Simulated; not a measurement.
A periodic structure is given below.

```
CELL_PARAMETERS angstrom
6.00899 0.00000 0.00000
0.00000 6.00899 0.00000
0.00000 0.00000 6.00899
ATOMIC_POSITIONS crystal
Cd 0.00000 0.00000 0.00000
Te 0.50000 0.00000 0.00000
Cd 0.00000 0.50000 0.50000
Te 0.50000 0.50000 0.50000
Cd 0.50000 0.00000 0.50000
Te 0.00000 0.00000 0.50000
Cd 0.50000 0.50000 0.00000
Te 0.00000 0.50000 0.00000
```

### What does this file describe?

This is CdTe. Space group Fm-3m (No. 225), lattice face-centred cubic. The arrangement is known as rock salt (NaCl type). Cell content 4 Cd, 4 Te; Z = 4. Each Cd has six Te in an octahedral arrangement at 3.00 Å. Each Te is bonded to six Cd in an octahedral arrangement at 3.00 Å. The bonds build a three-dimensional framework.

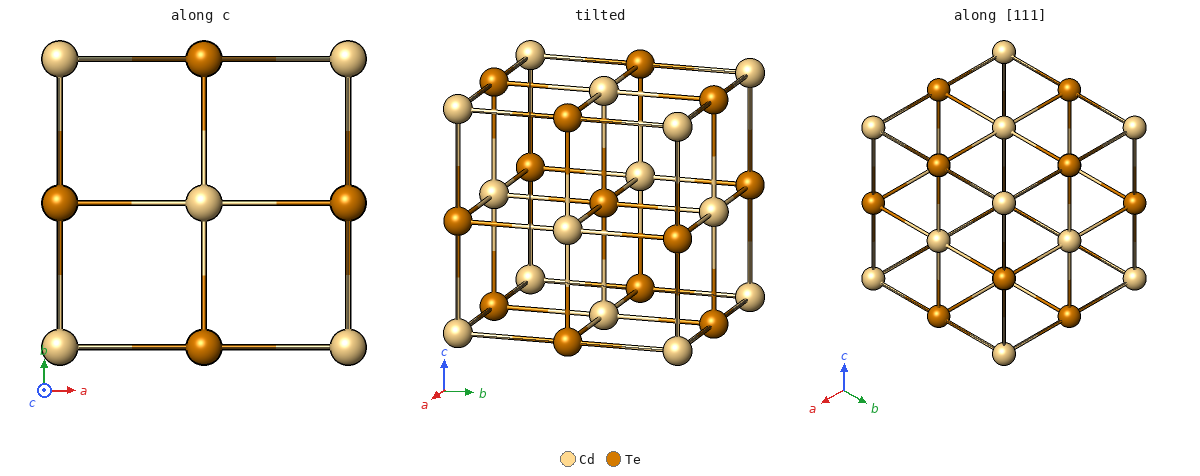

Shown here is a ball-and-stick view of the crystal, taken along the c axis, slightly off an axis and along [111]. One conventional unit cell is framed, with atoms on its boundary repeated.

Provenance: a structure listed in the Materials Project. The cell was then strained or its atoms displaced on purpose. The program was used for an electronic-structure calculation on it.

Run time: the run behind this (2 atoms in its input) took 19 s on one thread (processor not recorded). The program was a development build.
